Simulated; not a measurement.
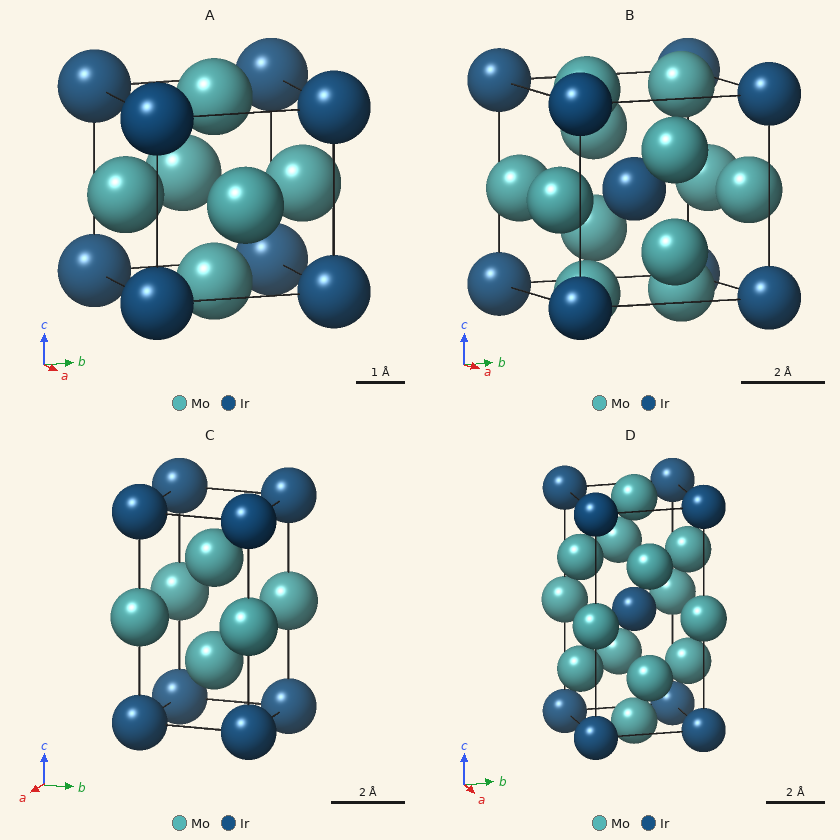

Four structures of Mo3Ir, each relaxed to rest (conventional cells in solid outline, small ones repeated, each panel with its own scale). Method: DFT PBE, scalar-relativistic, plane waves, PAW, without spin polarisation.

### Name the structure in each panel.

A: Cu₃Au (L1₂) type, Pm-3m; B: Cr₃Si (A15) type, Pm-3n; C: 4 atoms a cell on a primitive tetragonal lattice, P4/mmm; D: 8 atoms a cell on a body-centred tetragonal lattice, I4/mmm.

### Rank them by energy, lowest first.

B, then A (+87 meV/atom), D (+127 meV/atom) and C (+210 meV/atom), energies at zero smearing.

### Collect the results in a table.

| panel | structure | E − E(lowest) (meV/atom) | volume (Å³/atom) | gap (eV) |
| --- | --- | --- | --- | --- |
| B | Pm-3n | 0 | 15.5 | metal |
| A | Pm-3m | 87 | 15.5 | metal |
| D | I4/mmm | 127 | 15.5 | metal |
| C | P4/mmm | 210 | 15.6 | metal |

Some of these may be structure types tried for this composition rather than known phases, and the most stable form need not be among them. Gaps are taken on the k-mesh, the band path or extra points of each run.

Wall-clock times: PBE cell relaxation (3 runs, 4 atoms), 30 s to 2.5 min each; PBE single point (8 atoms), 94 s. They ran on one thread of Arm Neoverse V2 or Intel Xeon Platinum 8488C (Sapphire Rapids). This isn't a like-for-like benchmark. The hosts were shared, and the program was a development build.
